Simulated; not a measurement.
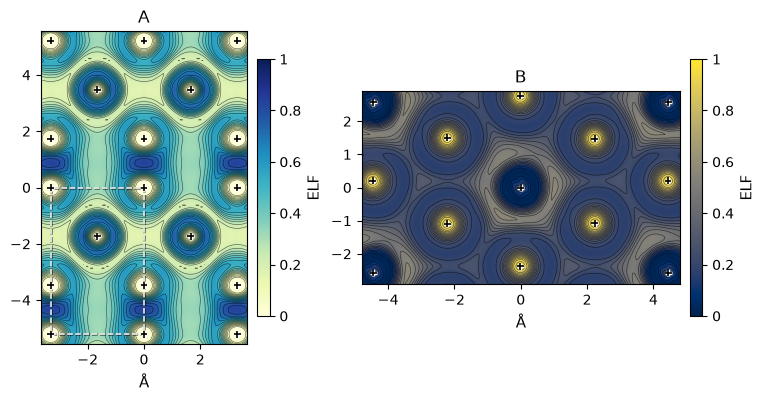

The ELF of 2 systems, each on a plane through atoms (crosses mark nuclei in the plane).

The calculation used DFT PBEsol, scalar-relativistic, plane waves, PAW.

System 1: B2W, the (110) plane of the conventional cell. Space group P6/mmm.

```
CELL_PARAMETERS angstrom
3.00986 0.00000 0.00000
-1.50493 2.60662 0.00000
0.00000 0.00000 3.31703
ATOMIC_POSITIONS crystal
B 0.33333 0.66667 0.50000
B 0.66667 0.33333 0.50000
W 0.00000 0.00000 0.00000
```

System 2: AlCu3, the (100) plane of the conventional cell. Space group Ama2; a structure from a database of computed crystals, not necessarily the ambient phase; changed on purpose from its base cell (all Cu atoms moved -0.200 Å, as atom 3 towards its neighbour atom 4 (Cu) at 2.549 A); not relaxed (largest force 1.6 eV/Å); computed without spin polarisation.

Which map belongs to which system?

Answer. Panel A is system 1, B2W: the plane holds B and W. B–B (1.74 Å): the ELF peaks at about 0.85 between the atoms. Panel B is system 2, AlCu3: the plane holds Al and Cu. Al–Cu (2.37 Å): the ELF is about 0.40 at the midpoint.

Time and hardware: of two timed runs behind this (PBEsol single point; inputs of 3 to 8 atoms), the shorter took 48 s of wall time and the longer 3.2 min, on 1 to 2 threads of Arm Neoverse V1 or Intel Xeon at 2.5 GHz (Skylake/Cascade Lake). The hosts were shared with other jobs. The program was a development build.
